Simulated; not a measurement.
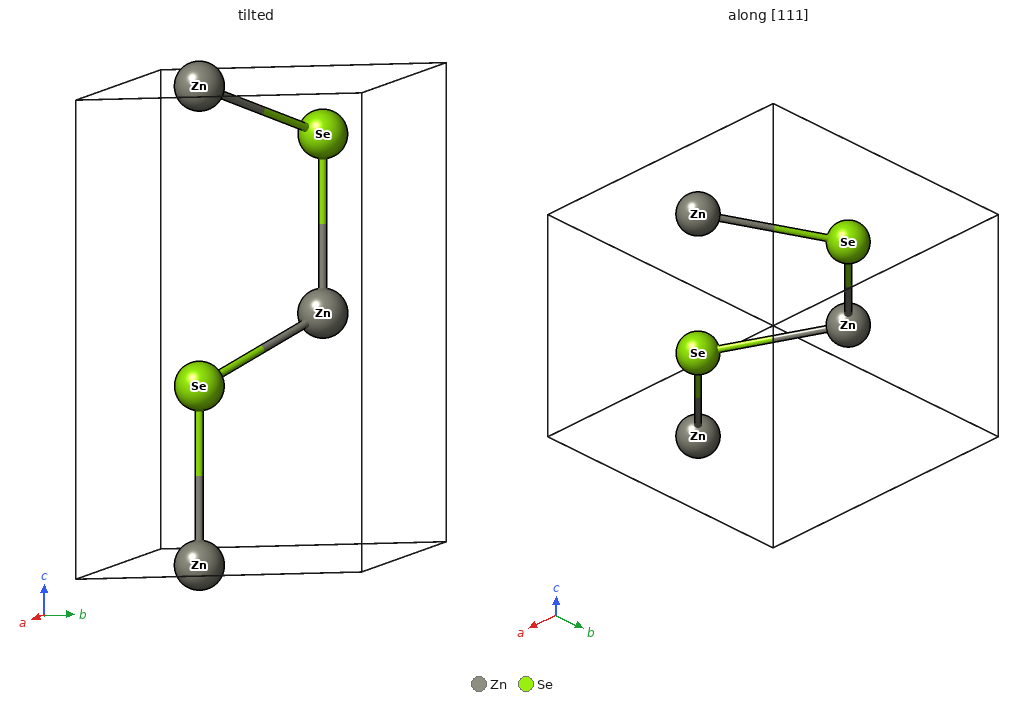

Crystal structure, ball-and-stick style, seen slightly off an axis and along [111]. Thin lines show the conventional unit cell, with boundary atoms drawn in all their periodic places. Cell: a = 4.049 Å, b = 4.049 Å, c = 6.647 Å, α = 90.00°, β = 90.00°, γ = 120.00°.

What structure is drawn here?

It has the composition ZnSe. Its lattice is primitive hexagonal, its space group P6_3mc (No. 186). Its structure type: wurtzite. Content of the cell: 2 Zn, 2 Se (Z = 2). Zn bonds to four Se in a tetrahedral arrangement at about 2.5 Å. Se is coordinated by four Zn in a tetrahedral arrangement at about 2.5 Å. The bonds build a three-dimensional framework.

The initial geometry was a structure listed in the Materials Project, with elements exchanged, so it need not be a known form of the compound. Atoms and cell were optimised with DFT PBE, scalar-relativistic, plane waves, PAW.

Run time: the PBE cell relaxation behind this (12 atoms in its input) took 73 s of wall time on 2 threads of AMD EPYC 7R43 (Zen 3), with a peak memory of 1 GiB. The host was shared, so the time is rough. The program was a development build.
